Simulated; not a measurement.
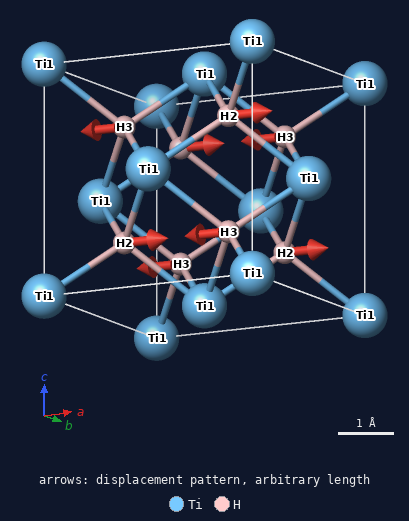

One vibrational mode of solid TiH2 at the zone centre. The red arrows are the displacements of the atoms (eigenvector over the root of the mass), of arbitrary overall length and sign. The picture is a ball-and-stick view of the conventional cell (4 times the calculation's cell), seen from a free direction. Lengths and directions refer to the drawn axes.

All numbers below come from an electronic-structure code, DFT LDA, scalar-relativistic, plane waves, PAW. Set-up: plane-wave cutoff 420 eV; k-point mesh 18 × 18 × 18; occupations fermi dirac; smearing width 0.15 eV; no spin polarisation.

The frequencies depend somewhat on the k-mesh and the smearing.

### What mode is this, and where does it lie in the spectrum?

This is the T₂g mode (triply degenerate; one member of the set is drawn) at 1339 cm⁻¹, the highest optical level, Raman-active by symmetry. The Ti atoms stay at rest; atoms of one kind move against one another, with no net shift of their sublattice.

A run of the LDA phonon calculation behind this took 74 s on one thread of Arm Neoverse V2, with a peak memory of 0.87 GiB. The host was shared, so the time is rough. The program was a development build.
